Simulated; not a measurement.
```yaml
crystal:
  lattice:
    - [5.47009, -5.47009, 5.47009]
    - [-5.47009, 5.47009, 5.47009]
    - [-5.47009, -5.47009, -5.47009]
  atoms:
    - { symbol: V, position: [0.25000, 0.00000, 0.50000] }
    - { symbol: Si, position: [0.49970, 0.00000, 0.24722] }
    - { symbol: Si, position: [0.75000, 0.00000, 0.00000] }
    - { symbol: Si, position: [0.99722, 0.24970, 0.50000] }
    - { symbol: Si, position: [0.25000, 0.24970, 0.24722] }
    - { symbol: Si, position: [0.99722, 0.00000, 0.74970] }
    - { symbol: Si, position: [0.75000, 0.50000, 0.50000] }
    - { symbol: Si, position: [0.50278, 0.25278, 0.00248] }
    - { symbol: Si, position: [0.75248, 0.25278, 0.75278] }
    - { symbol: Si, position: [0.00030, 0.49752, 0.25030] }
    - { symbol: Si, position: [0.49970, 0.74722, 0.50000] }
    - { symbol: Si, position: [0.25000, 0.50000, 0.00000] }
    - { symbol: Si, position: [0.74752, 0.75030, 0.25030] }
    - { symbol: Si, position: [0.50278, 0.50248, 0.75278] }
    - { symbol: Si, position: [0.00030, 0.75030, 0.99752] }
    - { symbol: Si, position: [0.25000, 0.74722, 0.74970] }
    - { symbol: Si, position: [0.25000, 0.74927, 0.00007] }
    - { symbol: Si, position: [0.50073, 0.75080, 0.75073] }
    - { symbol: Si, position: [0.75007, 0.74927, 0.50000] }
    - { symbol: Si, position: [0.99927, 0.00000, 0.00007] }
    - { symbol: Si, position: [0.25000, 0.00000, 0.75769] }
    - { symbol: Si, position: [0.99231, 0.74231, 0.24231] }
    - { symbol: Si, position: [0.74993, 0.24920, 0.99993] }
    - { symbol: Si, position: [0.50769, 0.00000, 0.50000] }
    - { symbol: Si, position: [0.75007, 0.00000, 0.24927] }
    - { symbol: Si, position: [0.00080, 0.25073, 0.75073] }
    - { symbol: Si, position: [0.49920, 0.49993, 0.99993] }
    - { symbol: Si, position: [0.25000, 0.25769, 0.50000] }
    - { symbol: Si, position: [0.74993, 0.49993, 0.74920] }
    - { symbol: Si, position: [0.50073, 0.25073, 0.25080] }
    - { symbol: Si, position: [0.99927, 0.50007, 0.50000] }
    - { symbol: Si, position: [0.25000, 0.50007, 0.24927] }
```

The program warned that a starting moment wasn't kept; spin-polarised, but the moments vanished.

These are results of DFT PBE, scalar-relativistic, plane waves, PAW, not measurements.

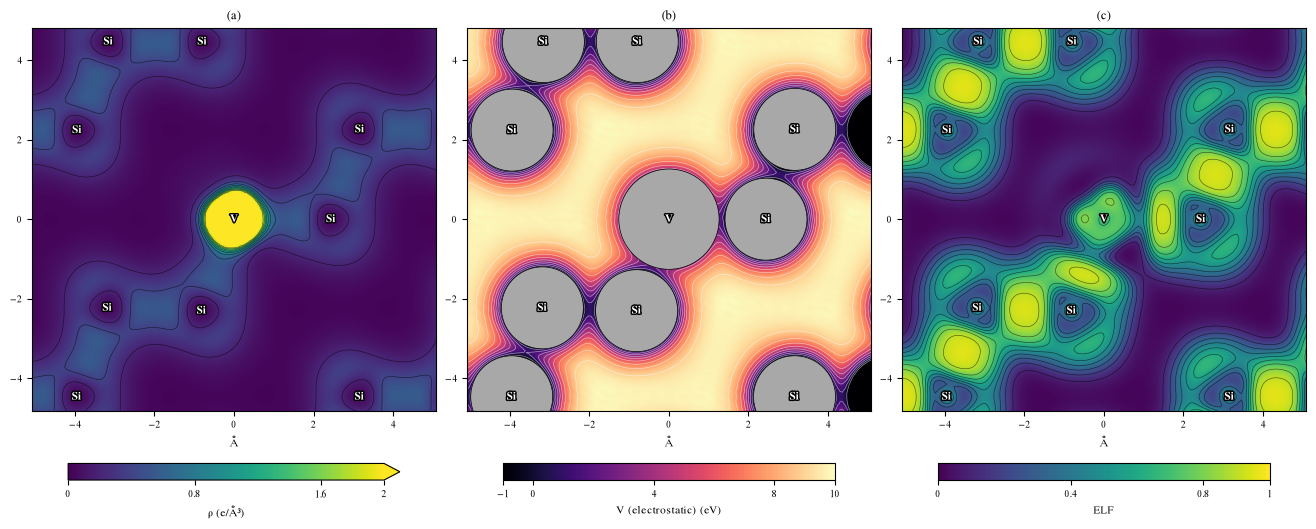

VSi31 (cell charge +1, with a compensating background) (cell with a defect). (a) valence charge density (pseudo); (b) electrostatic potential (local pseudopotential plus Hartree) felt by an electron; (c) electron localisation function on the (11̄0) plane of the calculation cell. Grey discs cover the atomic cores in the potential map.

Core electrons are frozen (PAW), and the valence fields are smoothed inside the atomic spheres.

What does the map show?

- Atoms in the plane: V and Si.
- Si–Si (2.36 Å): the density is about 0.56 e/Å³ at the midpoint; the ELF peaks at about 0.95 between the atoms, as expected for a shared electron pair.
- V–Si (2.44 Å): ρ at the midpoint is about 0.53 e/Å³; the ELF peaks at about 0.95 between the atoms.
- Between the atoms the lowest density in this plane is 0.02 e/Å³.
- The features right at V lie inside the PAW spheres, where the map follows smoothed inner orbitals and isn't to be read closely.
- Outside the cores the potential energy rises away from the atoms and is highest about 2.2 Å from the nearest atoms; its zero is arbitrary.

Metal or insulator at this level of theory?

It is gapped, with a Kohn–Sham gap of 0.57 eV on the k-point mesh, an upper bound to the gap of this method.

Time and hardware: the PBE relaxation behind this (32 atoms in its input) took 30 s of wall time on 8 threads of Arm Neoverse V1, with a peak memory of 1.6 GiB. Command: `dft run input.yaml --threads 8 --pin off --max-ram 16384MiB --backend cpu --events-out ev --progress --plain --runs-dir out`. The host was shared, so the time is rough. The program was a development build.
